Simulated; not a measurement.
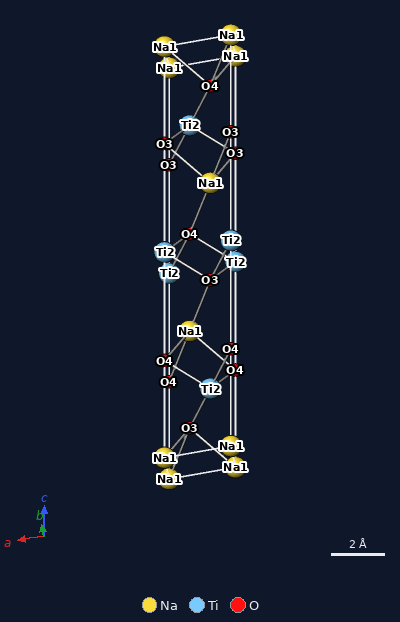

**Figure 1.** The structure as given in the input (ball-and-stick view of the cell 3 times as large as that of the calculation, set on its symmetry axes, seen at an oblique angle; atoms are numbered from 1 in the order of the input). Near neighbours in the crystal (not all of them lie inside the picture): Na has 6 O at 2.35 Å; Ti has 6 O at 2.07 Å; O has 3 Na at 2.35 Å and 3 Ti at 2.07 Å.

## What a change does: single-point calculation on NaTiO2

System: NaTiO2 (4 atoms in the cell, total charge +0.25).
Method of run A: DFT PBE+U, scalar-relativistic, plane waves, PAW, Ueff = 4 eV on Ti d, spin-polarised.

The structure derives from a Materials Project entry. Text and figures count atoms from 1; the logs count them from 0 in places.

**The input, run A**
```yaml
crystal:
  lattice:
    - [-1.50659145, 2.6094929377, 0.0]
    - [-3.0131829, 0.0, 0.0]
    - [-1.50659145, 0.8698309792, 5.3990454898]
  atoms:
    - { symbol: Na, position: [0.0, 0.0, 0.0] }
    - { symbol: Ti, position: [0.5, 0.5, 0.5], spin: 0.71 }
    - { symbol: O, position: [0.23619639, 0.23619639, 0.29141083], spin: 0.01 }
    - { symbol: O, position: [0.76380361, 0.76380361, 0.70858917], spin: 0.01 }
magnetization:
  spin_polarized: true
total_charge: 0.25
basis:
  ecutwfc: 420
  fft_grid_basis: typed
kpoints:
  mp_grid: { grid: [12, 12, 12] }
hamiltonian:
  xc: pbe
  hubbard: { sites: [{ species: Ti, l: d, u_eff: 4.0 }] }
scf:
  occupations: { method: gaussian, width: 0.05 }
output:
  forces: true
  stress: true
  eigenvalues: true
  bader: true
  write_density: true
  volumetric_format: npy
  populations: true
```

Command:
```bash
dft run input.yaml --threads 2 --pin off --max-ram 4096MiB --backend cpu --events-out ev --progress --plain --runs-dir out
```

Hardware: 2 threads of Intel Xeon (Granite Rapids), 16 GiB of memory available, shared host.

**Output, shortened to warnings, some set-up lines, iterations and results (run A)**
```
Basis set: ecut = 420 eV, 799 PW (Γ), exchange–correlation on 48×48×80 points (8 copies of the dense FFT grid, shifted against one another)
Symmetry: 12 space group operations
k-points: 189 of 1728
Initial density: superposition of atomic densities (chi_scale 0.1, normalization cell, long waves kept (reshape's long-wave potential 0.11 eV rms))
[...]
SCF iter   1: F=—  HF=-5125.669726 eV  |F-HF|=—  |Δ(HF+E_count)|=         —  Δρ=4.06e-2 (↑3.79e-2 ↓4.06e-2)  dr2=1.75e0  dr2_m=2.44e-2  M=0.750 μB ∫|m|=0.840 μB  β_m=0.30  …
SCF iter   2: F=—  HF=-5125.418703 eV  |F-HF|=—  |Δ(HF+E_count)|=   2.51e-1  Δρ=2.86e-2 (↑2.65e-2 ↓2.86e-2)  dr2=9.71e-1  dr2_m=1.42e-2  M=0.750 μB ∫|m|=0.851 μB  β_m=0.30  …
SCF iter   3: F=—  HF=-5125.221600 eV  |F-HF|=—  |Δ(HF+E_count)|=   1.97e-1  Δρ=1.06e-2 (↑9.94e-3 ↓1.06e-2)  dr2=1.03e-1  dr2_m=9.04e-3  M=0.750 μB ∫|m|=0.861 μB  β_m=0.30  …
SCF iter   4: F=—  HF=-5125.213311 eV  |F-HF|=—  |Δ(HF+E_count)|=   8.29e-3  Δρ=5.19e-3 (↑4.94e-3 ↓5.19e-3)  dr2=2.69e-2  dr2_m=5.64e-3  M=0.750 μB ∫|m|=0.870 μB  β_m=1.00  …
SCF iter   5: F=—  HF=-5125.232907 eV  |F-HF|=—  |Δ(HF+E_count)|=   1.96e-2  Δρ=2.71e-3 (↑2.71e-3 ↓2.38e-3)  dr2=5.50e-3  dr2_m=4.71e-4  M=0.750 μB ∫|m|=0.898 μB  β_m=1.00  …
[... 35 lines ...]
SCF iter   2: F=—  HF=-5125.520244 eV  |F-HF|=—  |Δ(HF+E_count)|=   3.90e-8  Δρ=1.51e-5 (↑1.51e-5 ↓1.23e-5)  dr2=3.11e-7  dr2_m=2.72e-9  M=0.750 μB ∫|m|=0.856 μB  …
SCF iter   3: F=-5125.520244 eV  HF=-5125.520244 eV  |F-HF|=7.47e-9  |Δ(HF+E_count)|=   3.90e-8  Δρ=2.99e-6 (↑2.99e-6 ↓2.73e-6)  dr2=9.15e-9  dr2_m=2.14e-10  M=0.750 μB …
SCF iter   1: F=—  HF=-5125.520244 eV  |F-HF|=—  |Δ(HF+E_count)|=         —  Δρ=4.08e-7 (↑4.08e-7 ↓3.33e-7)  dr2=3.72e-10  dr2_m=2.21e-11  M=0.750 μB ∫|m|=0.856 μB  …
SCF iter   2: F=-5125.520244 eV  HF=-5125.520244 eV  |F-HF|=1.57e-9  |Δ(HF+E_count)|=  3.80e-10  Δρ=7.68e-7 (↑7.68e-7 ↓6.34e-7)  dr2=1.72e-9  dr2_m=7.65e-12  M=0.750 μB …
SCF 5 converged in 2 iterations: F = -5125.520244 eV  dr2 = 1.72e-9
SCF converged after 2 iterations
Stability not told: the lowest value that the SCF's own minimisation read on its close, 5.9e-2 (residual 1.1e-3), is positive but too near zero to vouch for directions that it does not look along: no lower mode is shown, and none is ruled out
Magnetization: 0.7500 μB (16.7500 up, 16.0000 down)
Absolute magnetization: 0.8497 μB (∫|ρ↑−ρ↓|, with the PAW one-centre terms)
Spin contamination: 0.0150 ħ² per cell (⟨S²⟩ above its minimum at these occupations)
Per-site moments (μB) at R_I (Å): [(0.00026054575991431246, 0.9675586067800379), (0.5694995794061086, 0.8548519432904763), (-0.01905547815192086, 0.8548519432904765), (-0.01905547815192091, 0.8548519432904763)]
Free energy (F): -5125.520244 eV
Harris-Foulkes:  -5125.520244 eV  (|F-HF|=2.73e-10)
Internal energy: -5125.519313 eV  (E = F + TS)
E sigma→0 (E₀):  -5125.519778 eV
Entropy (-TS):   -0.000931 eV (-0.233 meV/atom)
Fermi energy:    10.641929 eV
--- Per-component energies (eV) ---
  E_band       = -338.312096
  E_kinetic    = 743.383430
  E_local      = -2505.125903  (includes V_loc(G=0)·N_el)
  E_nonlocal   = 216.014057
  E_hartree    = 923.280720
  E_xc         = -284.990932
  E_vxc        = -361.658107  (∫ρ·V_xc dr)
  E_hubbard    = 2.704153  (on-site DFT+U / exact-exchange correction)
  E_vhub       = 0.900735  (the Hubbard potential's part of the band-sum identity)
  E_paw        = -1624.778985  (= ΣΔE_a)
  E_vpaw       = -278.393331  (= ΣTr[D̂ρ^β])
  E_aug_tail   = 0.005079  (compensation charges beyond the density's cutoff)
  E_ewald      = -2596.010933
  E_smearing   = -0.000931  (= −TS)
  E_closure    = -0.000000  (closes the sum)
  E_deformation_potential = 4.835513  (in the stress; not in F)
  Σ components = -5125.520244   (vs F -5125.520244, Δ=0.00e0)
--- Forces (eV/Å), atoms counted from 1 ---
  atom   1  Na     0.00000000     0.00000000     0.00000000
  atom   2  Ti     0.00000000    -0.00000000     0.00000000
  atom   3  O     -0.00000000     0.45910762     0.65354430
  atom   4  O      0.00000000    -0.45910762    -0.65354430
  max |Σ_I F_I| component: 1.11e-16 eV/Å
--- Stress (GPa, compression-positive) ---
       14.511951       0.000000      -0.000000
        0.000000      14.069244      -3.813529
       -0.000000      -3.813532       8.211141
  P = ⅓ Tr σ = 12.2641 GPa (122.641 kbar)
Occupation matrices written to [file]
--- Löwdin populations: 4 sites ---
  site symbol       q [e]    m [muB]
     0     Na      8.2554     0.0026
     1     Ti     10.6355     0.7920
     2      O      6.8673    -0.0252
     3      O      6.8673    -0.0252
  spilling = 0.003804 (of n_electrons = 32.750000)
--- Bader charges: 4 sites ---
  site symbol  charge [e]  shift [e]    m [muB]
[...]
```

For run B the input was changed thus:
```diff
-    - [-1.50659145, 2.6094929377, 0.0]
-    - [-3.0131829, 0.0, 0.0]
-    - [-1.50659145, 0.8698309792, 5.3990454898]
+    - [-1.427146227, 2.471889775, 0.0]
+    - [-2.854292454, 0.0, 0.0]
+    - [-1.427146227, 0.8239632583, 5.1143443036]
-total_charge: 0.25
+  elf: true
```

Predict how the results change.

The total energies belong to different systems, so their difference says nothing on which is more stable or more accurate. A gap of 1.15 eV opens on the mesh, where run A has none. The net moment of the cell goes from 0.75 to 1.00 μB. The pressure goes from 12.26 to 51.42 GPa. The largest force goes from 0.799 to 2.032 eV/Å. The volume per atom goes from 10.61 to 9.02 Å³. A charged cell is computed with a uniform neutralising background, so its energy and pressure depend on the cell and aren't those of a real crystal. The plane waves at Γ go from 799 to 689.

**Output, shortened to warnings, some set-up lines, iterations and results (run B)**
```
Basis set: ecut = 420 eV, 689 PW (Γ), exchange–correlation on 40×40×72 points (8 copies of the dense FFT grid, shifted against one another)
Symmetry: 12 space group operations
k-points: 189 of 1728
Initial density: superposition of atomic densities (chi_scale 0.1, normalization cell, long waves kept (reshape's long-wave potential 0.08 eV rms))
[...]
SCF iter   1: F=—  HF=-5121.410590 eV  |F-HF|=—  |Δ(HF+E_count)|=         —  Δρ=3.79e-2 (↑3.43e-2 ↓3.79e-2)  dr2=1.15e0  dr2_m=2.51e-2  M=0.776 μB ∫|m|=0.817 μB  β_m=0.30  …
SCF iter   2: F=—  HF=-5121.321779 eV  |F-HF|=—  |Δ(HF+E_count)|=   8.88e-2  Δρ=2.68e-2 (↑2.47e-2 ↓2.68e-2)  dr2=5.92e-1  dr2_m=1.85e-2  M=0.887 μB ∫|m|=0.924 μB  β_m=0.30  …
SCF iter   3: F=—  HF=-5121.286464 eV  |F-HF|=—  |Δ(HF+E_count)|=   3.53e-2  Δρ=1.09e-2 (↑1.05e-2 ↓1.09e-2)  dr2=5.11e-2  dr2_m=1.74e-2  M=0.959 μB ∫|m|=0.999 μB  β_m=0.30  …
SCF iter   4: F=—  HF=-5121.332078 eV  |F-HF|=—  |Δ(HF+E_count)|=   4.56e-2  Δρ=7.99e-3 (↑7.99e-3 ↓7.85e-3)  dr2=1.54e-2  dr2_m=1.39e-2  M=0.997 μB ∫|m|=1.042 μB  β_m=0.30  …
SCF iter   5: F=—  HF=-5121.366317 eV  |F-HF|=—  |Δ(HF+E_count)|=   3.42e-2  Δρ=5.49e-3 (↑5.48e-3 ↓5.49e-3)  dr2=2.38e-3  dr2_m=8.61e-3  M=1.000 μB ∫|m|=1.053 μB  β_m=0.30  …
[... 37 lines ...]
SCF 5 converged in 2 iterations: F = -5121.696454 eV  dr2 = 2.56e-9
SCF iter   1: F=—  HF=-5121.696454 eV  |F-HF|=—  |Δ(HF+E_count)|=         —  Δρ=1.15e-6 (↑1.11e-6 ↓1.15e-6)  dr2=7.25e-10  dr2_m=1.42e-10  M=1.000 μB ∫|m|=1.021 μB  …
SCF iter   2: F=—  HF=-5121.696454 eV  |F-HF|=—  |Δ(HF+E_count)|=   1.19e-7  Δρ=8.13e-5 (↑8.13e-5 ↓5.70e-5)  dr2=4.64e-6  dr2_m=1.85e-7  M=1.000 μB ∫|m|=1.021 μB  …
SCF iter   3: F=—  HF=-5121.696454 eV  |F-HF|=—  |Δ(HF+E_count)|=   1.32e-7  Δρ=7.79e-6 (↑7.79e-6 ↓4.66e-6)  dr2=4.47e-8  dr2_m=1.39e-9  M=1.000 μB ∫|m|=1.021 μB  …
SCF iter   4: F=-5121.696454 eV  HF=-5121.696454 eV  |F-HF|=2.09e-10  |Δ(HF+E_count)|=   9.44e-9  Δρ=4.21e-7 (↑4.21e-7 ↓3.79e-7)  dr2=2.52e-10  dr2_m=3.55e-12  M=1.000 μB …
an SCF along what the orbitals of the run's state read of its open shells (or to have them read: on a GPU, or by another smearing), with 8 of the crystal's symmetry operations given up (476 k-points in place of 189), reached no lower state that the run goes on to. This is no proof of a minimum
SCF converged after 2 iterations
Stability not told: the lowest value that the SCF's own minimisation read on its close, 1.3e-1 (residual 1.1e-3), is positive but too near zero to vouch for directions that it does not look along: no lower mode is shown, and none is ruled out
Magnetization: 1.0000 μB (17.0000 up, 16.0000 down)
Absolute magnetization: 1.0194 μB (∫|ρ↑−ρ↓|, with the PAW one-centre terms)
Spin contamination: 0.0039 ħ² per cell (⟨S²⟩ above its minimum at these occupations)
Per-site moments (μB) at R_I (Å): [(0.001550235023030181, 0.9165375358131688), (0.6503463709803883, 0.8097740933700105), (0.018898275653551688, 0.8097740933700106), (0.018898275653551705, 0.8097740933700105)]
Free energy (F): -5121.696454 eV
Harris-Foulkes:  -5121.696454 eV  (|F-HF|=1.46e-10)
Internal energy: -5121.696454 eV  (E = F + TS)
E sigma→0 (E₀):  -5121.696454 eV
Fermi energy:    14.550602 eV
--- Per-component energies (eV) ---
  E_band       = -254.744923
  E_kinetic    = 762.926225
  E_local      = -2309.539936  (includes V_loc(G=0)·N_el)
  E_nonlocal   = 220.068508
  E_hartree    = 861.910784
  E_xc         = -290.671082
  E_vxc        = -369.348911  (∫ρ·V_xc dr)
  E_hubbard    = 2.635839  (on-site DFT+U / exact-exchange correction)
  E_vhub       = 0.311150  (the Hubbard potential's part of the band-sum identity)
  E_paw        = -1628.508300  (= ΣΔE_a)
  E_vpaw       = -282.988047  (= ΣTr[D̂ρ^β])
  E_aug_tail   = 0.005081  (compensation charges beyond the density's cutoff)
  E_ewald      = -2740.523572
  E_smearing   = -0.000000  (= −TS)
  E_closure    = -0.000000  (closes the sum)
  Σ components = -5121.696454   (vs F -5121.696454, Δ=0.00e0)
--- Forces (eV/Å), atoms counted from 1 ---
  atom   1  Na     0.00000000     0.00000000     0.00000000
  atom   2  Ti    -0.00000000     0.00000000     0.00000000
  atom   3  O     -0.21077432    -0.12169061    -2.01733322
  atom   4  O      0.21077432     0.12169061     2.01733322
  max |Σ_I F_I| component: 1.39e-17 eV/Å
--- Stress (GPa, compression-positive) ---
       53.557882      -1.510774       2.073349
       -1.510774      55.302374       1.197048
        2.073334       1.197040      45.394705
  P = ⅓ Tr σ = 51.4183 GPa (514.183 kbar)
Occupation matrices written to [file]
--- Löwdin populations: 4 sites ---
  site symbol       q [e]    m [muB]
     0     Na      8.2684     0.0078
     1     Ti     10.8398     0.9460
     2      O      6.8856     0.0184
[...]
```

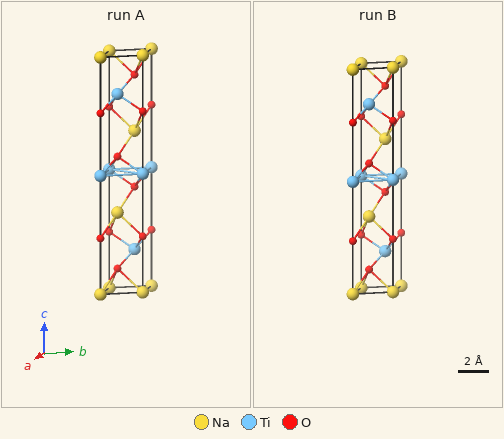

**Figure 2.** The two input geometries at one scale (ball-and-stick view of the cell 3 times as large as that of the calculation, set on its symmetry axes, seen slightly off an axis). The atoms keep their places relative to the cell (all moves are under 0.005 Å). Cell: a = b 3.013 → 2.854 Å (−5.3 %), c 16.197 → 15.343 Å (−5.3 %). Volume −15.0 %. Among the contacts that change: Ti–Ti 3.013 → 2.854 Å, Na–O 2.346 → 2.222 Å, O–Ti 2.072 → 1.963 Å.

**The two runs side by side**

| quantity | run A | run B |
| --- | --- | --- |
| outcome | converged | converged |
| free energy per atom (eV) | −1281.3801 | −1280.4241 |
| gap on the mesh (eV) | 0.00 | 1.15 |
| net moment of the cell (μB) | 0.75 | 1.00 |
| absolute moment of the cell (μB) | 0.85 | 1.02 |
| pressure (GPa) | 12.26 | 51.42 |
| volume per atom (Å³) | 10.61 | 9.02 |
| largest force (eV/Å) | 0.799 | 2.032 |
| irreducible k-points | 476 | 476 |
| plane waves at Γ | 799 | 689 |
| wall time (shared host) | 4.1 min | 3.5 min |

For both runs: Warnings: the search outside the symmetry group is no proof of a minimum; the state was not tested for a lower one. For run B: The cell is under a pressure of 51 GPa at this level, so it is not at its equilibrium volume.
